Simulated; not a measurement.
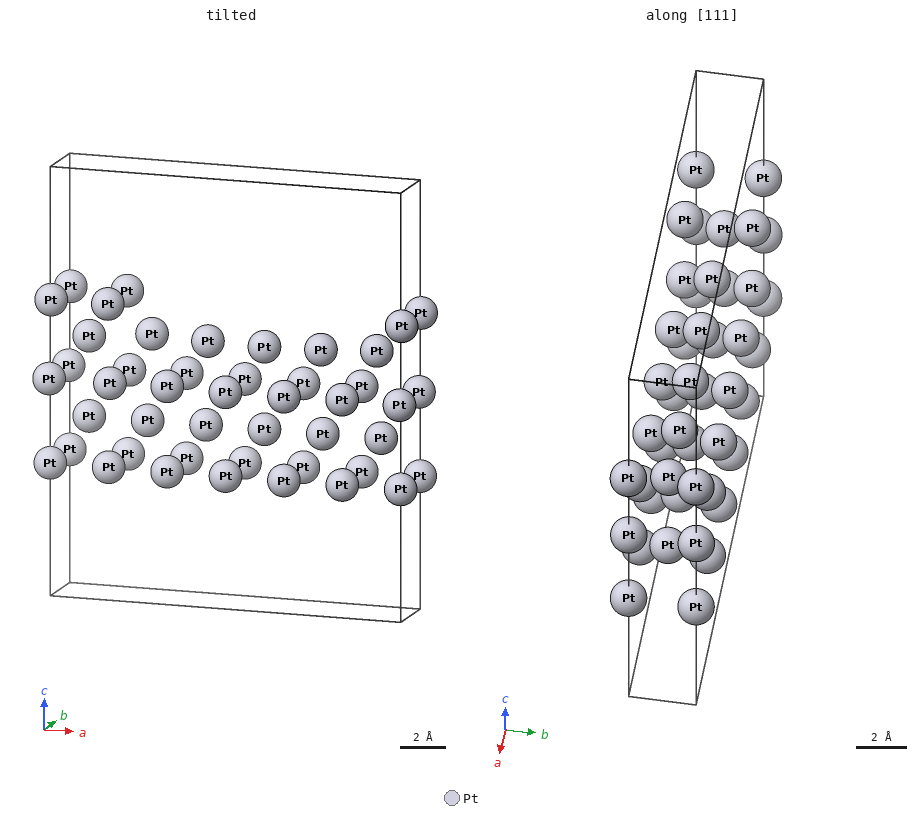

Shown here is a spheres-only view of the crystal, taken slightly off an axis and along [111]. The outline marks the simulation cell. Cell: a = 16.623 Å, b = 2.771 Å, c = 19.836 Å, α = 90.00°, β = 90.00°, γ = 90.00°.

Explain the picture.

The element is platinum. The cell holds 26 atoms.

The structure comes from a structure as deposited in the Crystallography Open Database, from which, or from its relaxed cell, a slab was cut. The atomic positions were relaxed with DFT PBEsol, scalar-relativistic, plane waves, PAW, with some atoms or coordinates held.

A run of the PBEsol relaxation behind this needed 7.4 min of wall time on 4 threads of Intel Xeon Platinum 8488C (Sapphire Rapids). Shared host; development build.
